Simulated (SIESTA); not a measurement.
# CdS: 7 runs along one coordinate

System: CdS (F-43m, 2 atoms in the cell).
Method: Kohn-Sham DFT of a periodic cell, PBEsol, PseudoDojo 0.4 standard, converted to PSML, no spin polarisation (SIESTA 5.4.2).

The 7 runs differ only in the geometry, by an even scaling of the cell at fixed fractional positions. The structure derives from an entry of the Crystallography Open Database.

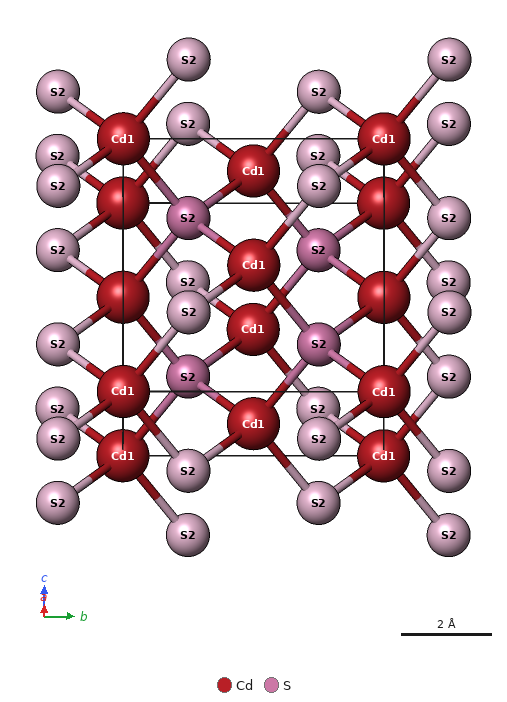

Figure 1. The structure of run 4 (ball-and-stick view of the cell 4 times as large as that of the calculation, set on its symmetry axes, seen at an oblique angle; neighbours outside the cell are drawn fainter; atoms are numbered from 1 in the order of the input). An atom can appear more than once, as a periodic image.

**Input of run 4**
```
SystemName                      Hawleyite
SystemLabel                     CdS
NumberOfSpecies                 2
NumberOfAtoms                   2
%block ChemicalSpeciesLabel
  1  48 Cd
  2  16 S
%endblock ChemicalSpeciesLabel

LatticeConstant                 1.0 Ang
%block LatticeVectors
     0.0000000000     2.9165000000     2.9165000000
     2.9165000000     0.0000000000     2.9165000000
     2.9165000000     2.9165000000     0.0000000000
%endblock LatticeVectors
AtomicCoordinatesFormat         Fractional
%block AtomicCoordinatesAndAtomicSpecies
     0.0000000000     0.0000000000     0.0000000000  1  Cd
     0.7500000000     0.7500000000     0.7500000000  2  S
%endblock AtomicCoordinatesAndAtomicSpecies

%block kgrid.MonkhorstPack
    8   0   0  0.0
    0   8   0  0.0
    0   0   8  0.0
%endblock kgrid.MonkhorstPack
XC.Functional                   GGA
XC.Authors                      PBEsol
PAO.BasisSize                   DZP
PAO.EnergyShift                 0.003 Ry
Mesh.Cutoff                     800 Ry
OccupationFunction              FD
ElectronicTemperature           0.05 eV
MaxSCFIterations                120
SCF.MustConverge                false
SCF.Mixer.Method                Pulay
SCF.Mixer.Weight                0.25
SCF.Mixer.History               8
SCF.DM.Tolerance                5.0e-05
SCF.H.Tolerance                 1.0e-03 eV
WriteForces                     true
Charge.Mulliken                 end
Charge.Hirshfeld                end
Charge.Voronoi                  end
SaveRho                         true
SaveElectrostaticPotential      true
%block PAO.Basis
  Cd 5
  n=4 0 2
    2.625 0.000
  n=5 0 2
    7.504 0.000
  n=4 1 2
    2.973 0.000
  n=5 1 1
    7.504
  n=4 2 2
    4.584 0.000
%endblock PAO.Basis
```

Command:
```bash
siesta < CdS.fdf > CdS.out 2>&1
```

Lattice vectors (Å) and fractional positions of run 4:
```
   0.000000    2.916500    2.916500
   2.916500    0.000000    2.916500
   2.916500    2.916500    0.000000
Cd  0.000000  0.000000  0.000000
S   0.750000  0.750000  0.750000
```

Run 5 has the same physical settings and fractional positions; its lattice vectors (Å) are:
```
   0.000000    2.935815    2.935815
   2.935815    0.000000    2.935815
   2.935815    2.935815    0.000000
```

**Results, with one run withheld**

| run | volume per atom (Å³) | free energy per atom, from the lowest run given (meV) | pressure (GPa) | gap on the mesh (eV) |
| --- | --- | --- | --- | --- |
| 1 | 23.319 | 20.52 | 4.64 | 1.40 |
| 2 | 23.815 | 8.87 | 2.94 | 1.34 |
| 3 | 24.312 | 2.17 | 1.42 | 1.29 |
| 4 | 24.808 | 0.00 | 0.03 | 1.24 |
| 5 | 25.304 | ? | ? | ? |
| 6 | 25.800 | 7.10 | −2.27 | 1.13 |
| 7 | 26.296 | 15.68 | −3.23 | 1.08 |

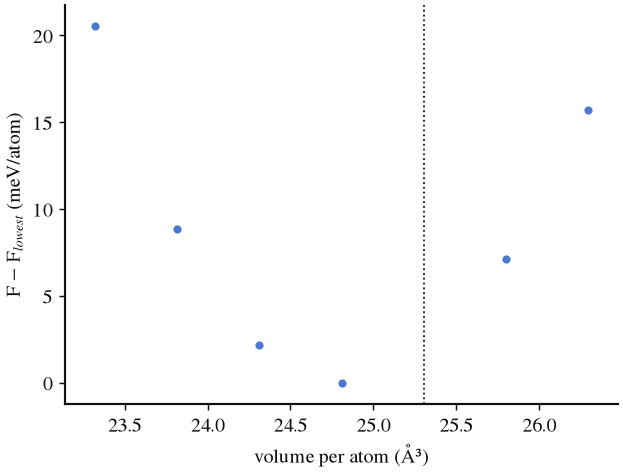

Figure 2. Free energy per atom of the runs given; the dotted line marks run 5.

Fit the runs given and predict run 5.

A cubic polynomial in V^(−2/3) (the Birch–Murnaghan form), fitted to the 6 runs given, misses them by at most 0.02 meV per atom. With x = V^(−2/3) − 0.11794 Å⁻², it reads F = 0.12676 + 701.36 x + 8.1258e+05 x² + 1.7287e+06 x³ (meV per atom). At run 5 it gives 1.76 meV per atom, and the run itself gives 1.79. The slope of the fit gives a pressure −dF/dV of −1.17 GPa there, and the run prints −1.15 GPa. The fit has its minimum at 24.826 Å³ per atom, where V d²F/dV² gives 64.2 GPa: the bulk modulus at this level, since symmetry fixes the shape and the positions. The gap on the mesh goes, without turning, from 1.40 eV in run 1 to 1.08 eV in run 7; run 5 has 1.18 eV. These are gaps of this functional on this mesh, which can miss the band edges; they aren't the measured gap.

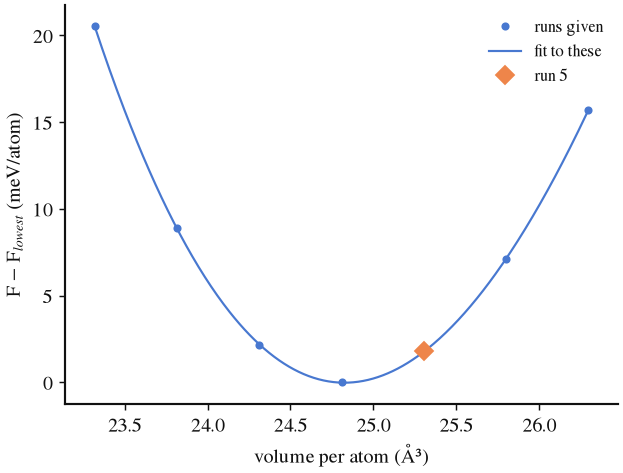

Figure 3. The fit and the withheld run.

**Some lines of the output (run 5)**
```
[...]
outcell: Cell volume (Ang**3)        :     50.6076
stepf: Fermi-Dirac step function
siesta: Etot    =     -5066.207211
siesta: FreeEng =     -5066.207211
        iscf     Eharris(eV)        E_KS(eV)     FreeEng(eV)     dDmax    Ef(eV) dHmax(eV)
siesta: E_KS(eV) =            -5068.0031
siesta: E_KS - E_eggbox =     -5068.0031
siesta: Etot    =     -5068.003053
siesta: FreeEng =     -5068.003053
siesta:         Fermi =      -4.472458
siesta: Cell volume =         50.607643 Ang**3
    Orbital volume contribution        =           1.465701 eV
```

Notes: Points of doubt noted for this run: mulliken charges of long orbitals. With a small basis of atomic orbitals these values can differ much from converged plane-wave results.

Timing: 7 timed runs behind this (PBEsol single point; inputs of 2 atoms) took 59 to 77 s of wall time each (median 69 s), on one thread of Intel Xeon at 2.5 GHz (Skylake/Cascade Lake). The hosts were shared with other jobs.
